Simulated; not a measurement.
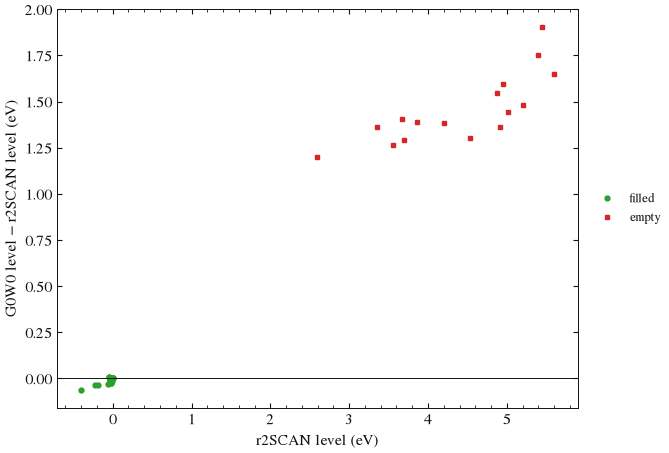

Change of each level from r2SCAN to G0W0 against its r2SCAN energy, both sets counted from their own valence top.

System: antifluorite-type K2Te, space group Fm-3m, 3 atoms in the primitive cell, relaxed with r2SCAN; cubic a = 8.182 Å. Starting point: r2SCAN, built-in PAW set, no spin polarisation, no spin-orbit coupling, 4×4×4 k mesh, 500 eV cutoff, fixed occupations. Many-body step: G0W0 with empty bands 310, screening cutoff 100 eV and frequency treatment contour deformation.

Question: By how much does the gap open?

Answer: Over the k points that were corrected, the smallest gap goes from 2.59 eV in r2SCAN (L to Γ) to 3.79 eV in G0W0 (L to Γ), a change of +1.20 eV (+46 %).

Question: What are the quasiparticle weights at the band edges?

Answer: The quasiparticle weight (renormalisation factor) lies between 0.77 and 0.83 for the top filled and first empty levels.

Question: Is the correction a rigid shift of the empty levels?

Answer: Counted from the valence top, the lowest empty level moves by +1.20 eV at Γ, +1.36 eV at X and +1.30 eV at L; over the 8 points that were corrected the shifts run from +1.20 to +1.40 eV: a spread of 0.20 eV on a mean of 1.32 eV, so one scissor shift describes this level only roughly.

| k point | r2SCAN direct gap (eV) | G0W0 direct gap (eV) |
| --- | --- | --- |
| Γ | 2.64 | 3.83 |
| X | 3.38 | 4.77 |
| L | 4.53 | 5.83 |

Spin-orbit coupling is left out, which matters for Te. The k mesh is thin for GW. The PAW data sets were made with another functional. Bands, cutoffs and mesh are finite, so these values aren't at the basis limit.

Timing: the run behind this (3 atoms in its input) took 55 s of wall time on one NVIDIA H100 GPU, with 2 threads of AMD EPYC 7R13 (Zen 3). The host was shared, and the program was a development build.
